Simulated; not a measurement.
Consider CaCo2As2.

The calculation's input:

```
crystal:
  lattice:
    - [-2.0043614094, 2.0043614094, 5.0470084001]
    - [2.0043614094, -2.0043614094, 5.0470084001]
    - [2.0043614094, 2.0043614094, -5.0470084001]
  atoms:
    - { symbol: Ca, position: [0.0, 0.0, 0.0] }
    - { symbol: Co, position: [0.75, 0.25, 0.5], spin: 0.71 }
    - { symbol: Co, position: [0.25, 0.75, 0.5], spin: 0.71 }
    - { symbol: As, position: [0.36348384, 0.36348384, 0.0] }
    - { symbol: As, position: [0.63651616, 0.63651616, 0.0] }
basis:
  ecutwfc: 420
kpoints:
  mp_grid: { grid: [12, 12, 12] }
hamiltonian:
  xc: pbe
scf:
  occupations: { method: gaussian, width: 0.1 }
output:
  forces: true
  stress: true
  eigenvalues: true
  populations: true
  write_density: true
  write_potential: true
  elf: true
  volumetric_format: npy
magnetization:
  spin_polarized: true
relax:
  adjacent_minimum: "off"
  f_tol: 0.005
  max_steps: 80
  cell: { stress_tol: 0.05 }
```

Run with:

```sh
dft run input.yaml --threads 2 --pin off --max-ram 5120MiB --backend cpu --events-out ev --progress --plain --runs-dir out
```

Below, planes, directions and counts refer to the conventional cell (a = 4.02 Å, b = 4.02 Å, c = 10.26 Å, α = 90.00°, β = 90.00°, γ = 90.00°).

The fields are those of the relaxed geometry.

Space group I4/mmm; a structure from a database of computed crystals, not necessarily the ambient phase; spin-polarised.

Method: DFT PBE, scalar-relativistic, plane waves, PAW.

Question: What will maps of the valence pseudo-density, electron localisation function and spin density show?

Answer: Co–As (2.33 Å): ρ is about 0.52 e/Å³ halfway; the ELF is about 0.40 at the midpoint.
Ca–Co (3.26 Å): ρ is about 0.1 e/Å³ halfway; the ELF is about 0.15 at the midpoint: no localised pair shows between them.
The spin density sits on Co: +0.7 μB (×4) in one cell of 10 atoms: parallel moments (a ferromagnetic arrangement) in this solution. The cell of the calculation (5 atoms) carries 1.3 μB of net spin moment.

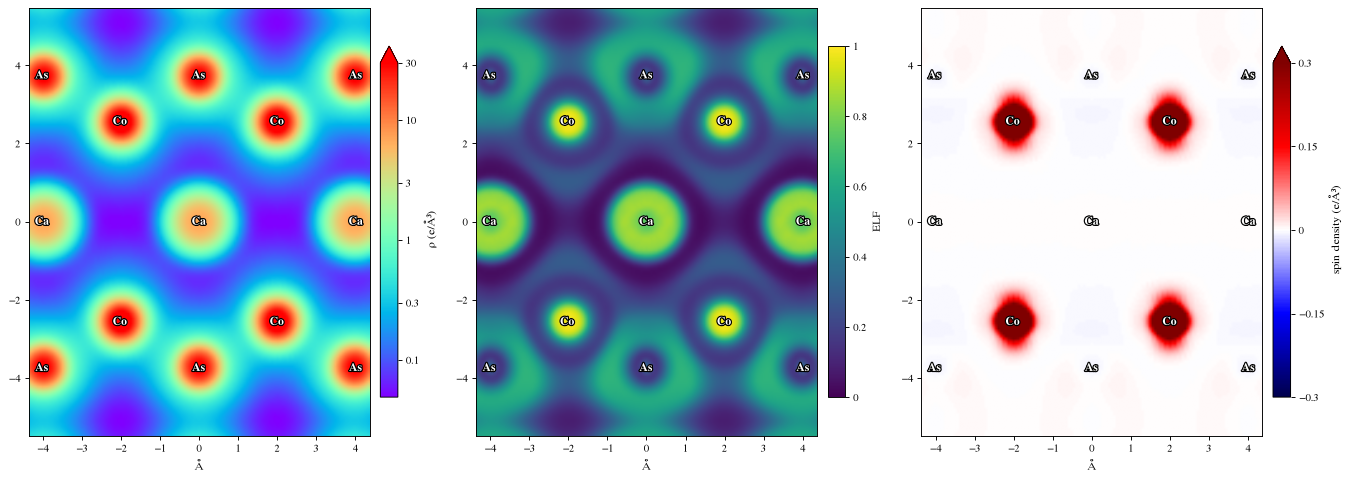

Computed valence pseudo-density, electron localisation function and spin density on the (010) plane of the conventional cell, in this order. 

The density is the valence pseudo-density of a PAW calculation; it isn't the true density close to the nuclei.

The PBE cell relaxation behind this (5 atoms in its input) took 3.4 min of wall time on 2 threads of Intel Xeon Platinum 8488C (Sapphire Rapids), with a peak memory of 1.1 GiB. The host was shared with other jobs. The program was a development build.
